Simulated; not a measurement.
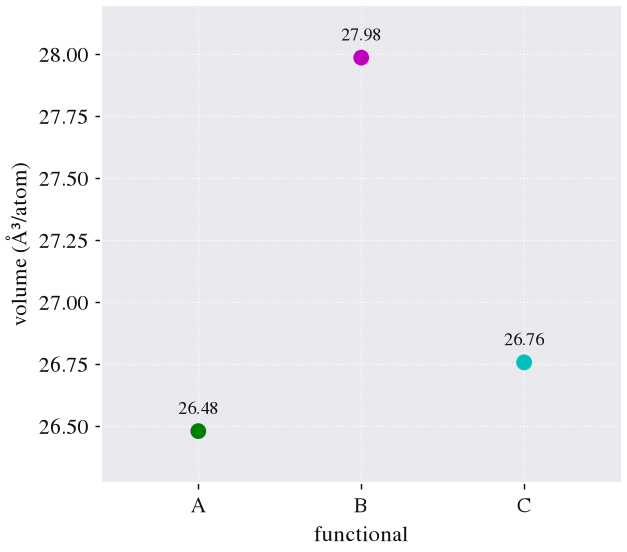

The figure shows the volume by functional for Sn, space group I4/mmm (No. 139). The labels are replaced by letters. In alphabetical order the cases are: PBE; PBE+D3(BJ); PBEsol.

The given structure:
```xyz
1
Lattice="-1.5908 1.5908 2.9156 1.5908 -1.5908 2.9156 1.5908 1.5908 -2.9156" Properties=species:S:1:pos:R:3 pbc="T T T"
Sn    0.0000    0.0000    0.0000
```

Method: volume and cell lengths of one structure relaxed by several density functionals; plane waves with PAW datasets, Γ-centred k mesh. All runs: no spin polarisation.

occupations Gaussian; smearing width 0.1 eV.

The space group named is that of the starting cell.

Question: Which letter stands for which functional?

Answer: A: PBEsol (26.5 Å³/atom); B: PBE (28.0 Å³/atom); C: PBE+D3(BJ) (26.8 Å³/atom).

Timing: 3 of the runs behind this took 27 to 95 s of wall time each, on one thread of Arm Neoverse V2. The hosts were shared, and the program was a development build.
